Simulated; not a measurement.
System: Al₃Cu, space group P4/mmm (No. 123).

The given structure:
```
CELL_PARAMETERS angstrom
2.76108 0.00000 0.00000
0.00000 2.76108 0.00000
0.00000 0.00000 7.49811
ATOMIC_POSITIONS crystal
Al 0.00000 0.00000 0.50000
Al 0.50000 0.50000 0.22007
Al 0.50000 0.50000 0.77993
Cu 0.00000 0.00000 0.00000
```

Calculation: mode Grüneisen parameters, minus d ln(frequency) over d ln(volume), from cells at 0.98 and 1.02 times the rest volume with shape and atoms relaxed, modes matched by rank; plane waves with PAW datasets, Γ-centred k mesh. Level: LDA, no spin polarisation.

```tsv
setting	value
wave cutoff	420 eV
k mesh	16×16×6
occupations	Fermi–Dirac
smearing width	0.15 eV
phonon method	linear response
q mesh	1×1×1
```

Predict the mode Grüneisen parameters against frequency.

They run from 1.61 to 5.12; none is negative, so every mode shown stiffens under compression.

```tsv
at	frequency (cm⁻¹)	γ
(0 0 0)	93.6	5.12
(0 0 0)	93.6	5.12
(0 0 0)	170.3	1.94
(0 0 0)	170.3	1.94
(0 0 0)	200.1	1.87
(0 0 0)	208.3	1.98
(0 0 0)	208.3	1.98
(0 0 0)	258.0	1.61
(0 0 0)	296.0	2.15
```

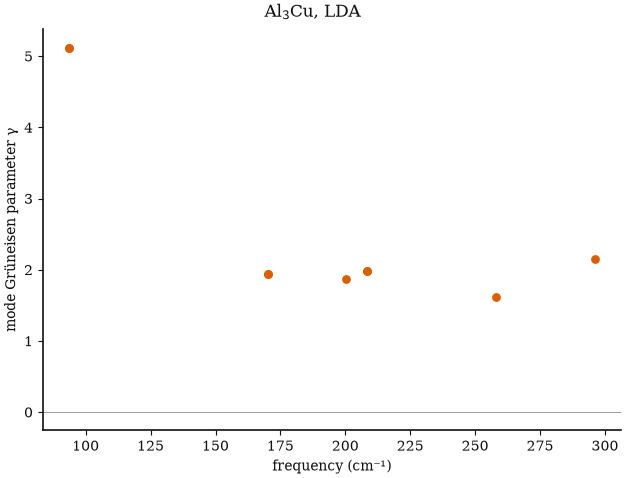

Note: metal sensitive to the k mesh.

Wall time of the runs: LDA cell relaxation (4 atoms), 31 s; LDA fixed-volume relaxation (2 runs, 4 atoms), 61 to 76 s each; LDA phonon run (3 runs), 2.4 to 4.1 min each. They ran on one thread of various AMD EPYC and Intel Xeon processors. Each time covers all that its run computed. The hosts were shared, and the program was a development build.
